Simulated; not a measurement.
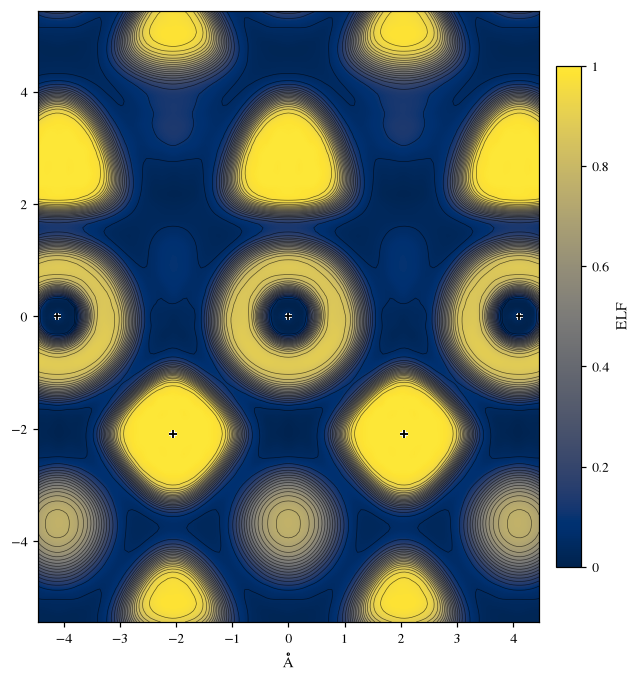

The electron localisation function on a plane through atoms (crosses mark nuclei in the plane).

Method: DFT PBEsol, scalar-relativistic, plane waves, PAW.

Candidates:
A. LaPt2, a = 4.45 Å, b = 4.45 Å, c = 3.90 Å, α = 90.00°, β = 90.00°, γ = 120.00°. Space group P6/mmm; a generated structure, not necessarily the stable one; computed without spin polarisation.
B. BaH2, a = 6.64 Å, b = 4.11 Å, c = 7.71 Å, α = 90.00°, β = 90.00°, γ = 90.00°. Space group Pnma.

### Which candidate gave the map?

Candidate B: BaH2 on the (101) plane of the conventional cell, which holds Ba and H.

Timing: of two timed runs behind this (PBEsol cell relaxation), the shorter took 37 s of wall time and the longer 81 s, on 2 to 8 threads of AMD EPYC (Zen 3) or Intel Xeon at 2.5 GHz (Skylake/Cascade Lake). Shared hosts; development build.
